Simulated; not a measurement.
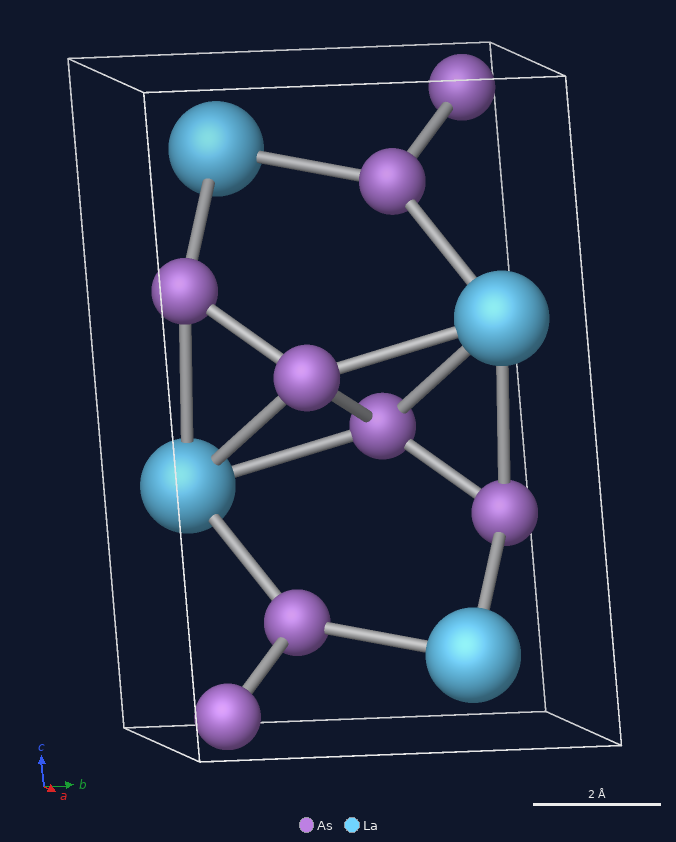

Drawn in the ball-and-stick manner and seen slightly off an axis. The edges of the conventional unit cell are marked.

LaAs$_{2}$, space group P2_1/c (No. 14), a = 4.249 Å, b = 6.973 Å, c = 10.772 Å, α = 90.00°, β = 106.94°, γ = 90.00°. Provenance: a structure listed in the Materials Project. Earlier steps of the study may have refined or changed the cell and positions. It was the input of a calculation with the program.

This one geometry was computed with an electronic-structure code (DFT, plane waves, PAW) at three levels of theory: PBEsol, LDA and r2SCAN.

Question: Which level gives the highest pressure at this volume, and what does that say about its equilibrium volume?

Answer: Highest: r2SCAN (-0.4 GPa), which points to the largest equilibrium volume. Lowest, with the smallest volume: LDA (-4.8 GPa). Levels within 0.5 GPa of each other can't be told apart.

Question: How does the band gap change with the level of theory?

Answer: PBEsol: a gap of 0.12 eV on the k-mesh; LDA: a gap of 0.14 eV on the k-mesh; r2SCAN: a gap of 0.34 eV on the k-mesh.

Question: Collect the results in a table.

Answer:
| level | cutoff (eV) | k-mesh of the run's cell | gap (eV) | pressure (GPa) |
| --- | --- | --- | --- | --- |
| PBEsol | 420 | 6×4×4 | 0.12 | -3.2 |
| LDA | 420 | 6×4×4 | 0.14 | -4.8 |
| r2SCAN | 500 | 6×4×4 | 0.34 | -0.4 |

Gaps are taken on the k-mesh or band path of each run.

Wall times with 12 atoms in the input: LDA single point, 26 s; PBEsol single point, 26 s; r2SCAN single point, 68 s. They ran on 4 threads of Arm Neoverse V2. Launch command: `dft run input.yaml --threads 4 --pin off --max-ram 8192MiB --backend cpu --events-out ev --progress --plain --runs-dir out`. Each time covers all that its run computed. The hosts were shared, so the times are rough. The program was a development build.
